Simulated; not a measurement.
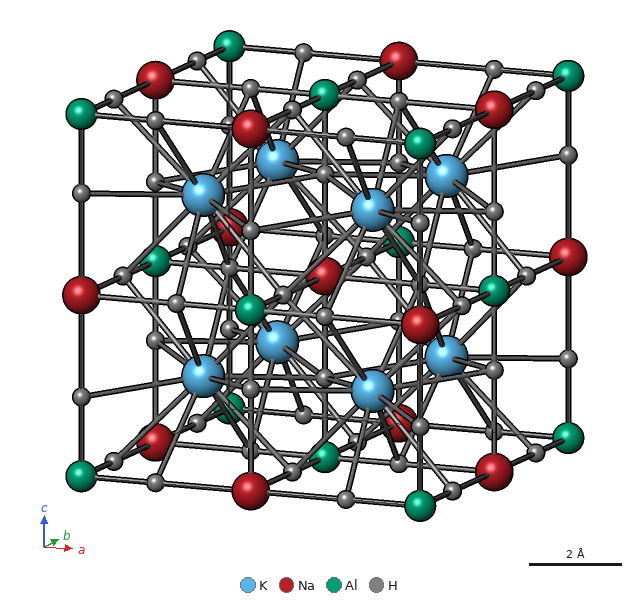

View slightly off an axis, drawn as a ball-and-stick model. The conventional unit cell is outlined; an atom on or near a face, edge or corner is repeated at each equivalent position. Cell: a = 8.12 Å, b = 8.12 Å, c = 8.12 Å, α = 90.00°, β = 90.00°, γ = 90.00°.

Source of the structure: a structure listed in the Materials Project. Earlier steps of the study may have refined or changed the cell and positions. It was run through an electronic-structure code as a DFT input.

> Explain the picture.

Its composition is K2NaAlH6. It belongs to space group Fm-3m (No. 225) and has a face-centred cubic lattice. Type of structure: double perovskite (elpasolite, K₂NaAlF₆ type). One cell contains 8 K, 4 Na, 4 Al, 24 H, 40 atoms in all. The K atoms are each bonded to twelve H at about 2.9 Å. About every Na there are six H in an octahedral arrangement at about 2.3 Å. The neighbours of Al are six H in an octahedral arrangement at about 1.8 Å. The H atoms are each bonded to four K, one Na and one Al in a distorted octahedral arrangement (about 2.9 Å to K, 2.3 Å to Na, 1.8 Å to Al). The bonds build a three-dimensional framework.

Calculation details: DFT r2SCAN, scalar-relativistic, plane waves, PAW; a cutoff energy of 500 eV, k-points about 0.22 Å⁻¹ apart, Gaussian smearing of 0.02 eV, no spin polarisation.

> How large a gap does the method give, if there is one?

A semiconductor at this level, with a gap of 2.94 eV, indirect.

> How are the electrons shared out in a Bader analysis?

K +0.81 e; Na +0.83 e; Al +2.34 e; H -0.80 e.

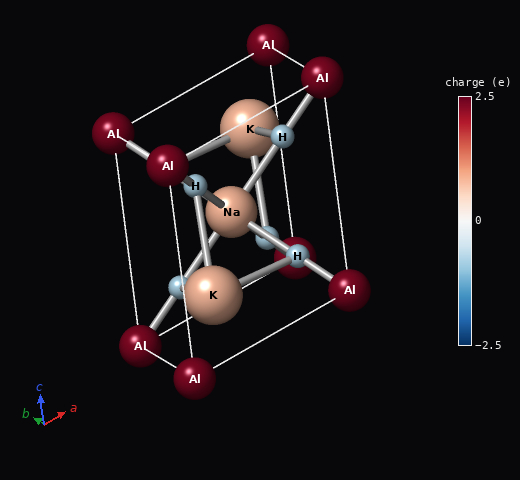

The atoms coloured by those charges. The run's cell of 10 atoms is drawn, so axes and origin can differ from the first picture.

> Is this an equilibrium geometry for the method given?

No. The largest force is 0.06 eV/Å, on H. The pressure is -1.0 GPa, so the cell would contract.

The r2SCAN single point behind this (10 atoms in its input) took 51 s of wall time on 2 threads of Arm Neoverse V1, with a peak memory of 0.84 GiB. The command was `dft run input.yaml --threads 2 --pin off --max-ram 5120MiB --backend cpu --events-out ev --progress --plain --runs-dir out`. The host was shared, so the time is rough. The program was a development build.
